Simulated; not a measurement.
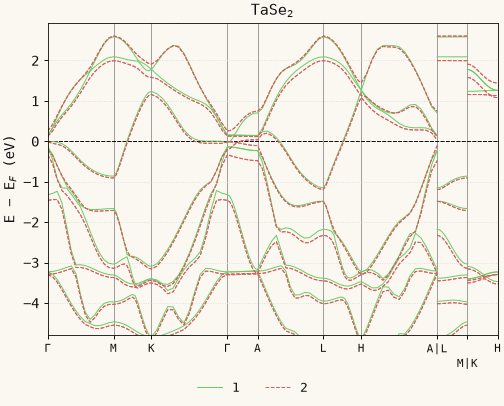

Band structures of CdI2-type TaSe2, space group P-3m1 (No. 164), 3 atoms in the cell (a = 3.510 Å, c = 6.600 Å (hexagonal axes)), by two methods on the same cell. Each is counted from its own Fermi level.

Which curve is which? The methods: PBE+SOC, PBE.

Answer. 1 is PBE; 2 is PBE+SOC. PBE gives a metal and PBE+SOC gives a metal. Spin-orbit coupling splits levels that are degenerate without it.

Settings. PBE: built-in PAW, no spin polarisation, no spin-orbit coupling, 9×9×4 k mesh, 420 eV cutoff, Fermi-Dirac smearing of 0.05 eV. PBE+SOC: built-in PAW, spin-orbit coupling, no magnetisation, 7×7×3 k mesh, 420 eV cutoff, Fermi-Dirac smearing of 0.05 eV.

Bands are joined in order of energy. The cell is a database's computed one.

Time and hardware: of two timed runs behind this (inputs of 3 atoms), the shorter needed 4.8 s of wall time and the longer 44 s, on 2 threads of Intel Xeon Platinum 8259CL (Skylake/Cascade Lake). The hosts were shared, so the times are rough. The program was a development build.
